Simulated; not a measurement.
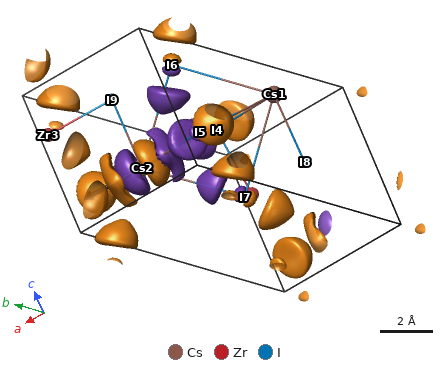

Cs₂ZrI₆. Cs2 was moved by 0.05 Å along [1 1 −1] in the axes of the cell drawn (arrow, not to scale). Change of the density less the rigid motion of the neutral atom's own density: orange surfaces at +0.0002 and purple ones at −0.0002 e/Å³, in the cell of the calculation (origin moved) seen at an oblique angle.

Space group Fm-3m. The cell comes from a database of computed structures, not from a measurement.

All numbers below come from DFT PBE, scalar-relativistic, plane waves, PAW.

In a PAW calculation such maps are meaningful between the atoms, not at the nuclei.

Q: How do the electrons respond beyond following the atom?

A: About 0.01 e is rearranged in the cell. Outside the cores the largest gain, 0.0005 e/Å³, lies 1.3 Å from an iodine nucleus, and the largest loss, 0.0005 e/Å³, lies 1.2 Å from an iodine nucleus.

Q: How much does the computed force on the atom change?

A: The force on it changes by 0.03 eV/Å along the move, against it: a stiffness of about 0.5 eV/Å² for this sublattice shift.

Of two timed runs behind this (inputs of 9 atoms), the shorter took 55 s of wall time and the longer 90 s, on 2 threads of Arm Neoverse N1. Launch command: `dft run input.yaml --threads 2 --pin off --max-ram 4096MiB --backend cpu --events-out ev --progress --plain --runs-dir out`. The hosts were shared, and the program was a development build.
